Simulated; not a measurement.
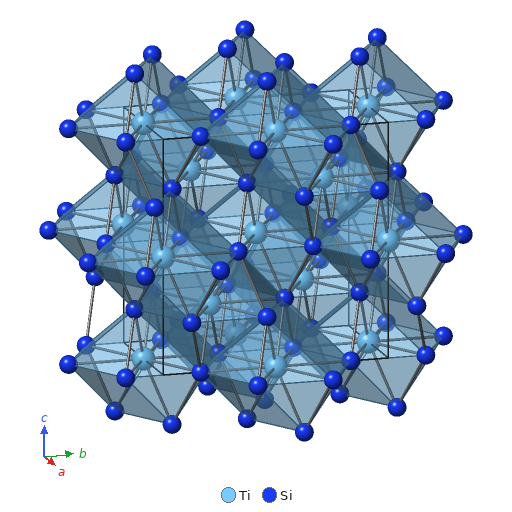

System: TiSi₂, space group Fddd (No. 70). The picture shows the conventional cell.

Structure:
```yaml
crystal:
  lattice:
    - [0.00000, 4.11800, 4.26150]
    - [2.38650, 0.00000, 4.26150]
    - [2.38650, 4.11800, 0.00000]
  atoms:
    - { symbol: Ti, position: [0.75000, 0.75000, 0.75000] }
    - { symbol: Ti, position: [0.50000, 0.50000, 0.50000] }
    - { symbol: Si, position: [0.08300, 0.41700, 0.08300] }
    - { symbol: Si, position: [0.41700, 0.08300, 0.41700] }
    - { symbol: Si, position: [0.16700, 0.83300, 0.16700] }
    - { symbol: Si, position: [0.83300, 0.16700, 0.83300] }
```

Calculation: volume and cell lengths of one structure relaxed by several density functionals; plane waves with PAW datasets, Γ-centred k mesh. All runs: no spin polarisation.

- occupations: Gaussian
- smearing width: 0.1 eV

The space group named is that of the starting cell.

What does the calculation give for the volume by functional? The cases: PBEsol; PBE+D3(BJ); PBE.

PBE+D3(BJ) gives 13.569 Å³/atom, PBEsol 13.793 Å³/atom and PBE 14.180 Å³/atom.

| functional | volume (Å³/atom) |
| --- | --- |
| PBEsol | 13.793 |
| PBE+D3(BJ) | 13.569 |
| PBE | 14.180 |

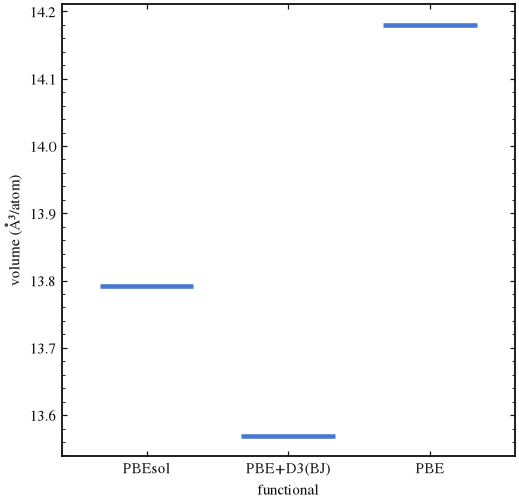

Wall-clock times with 6 atoms in the input, where recorded: PBE cell relaxation, 71 s on 2 threads of Arm Neoverse V2; PBE+D3(BJ) cell relaxation, 75 s on 2 threads of Arm Neoverse V1; PBEsol cell relaxation, 78 s on 2 threads of Arm Neoverse V1. This isn't a like-for-like benchmark. The hosts were shared with other jobs. The program was a development build.
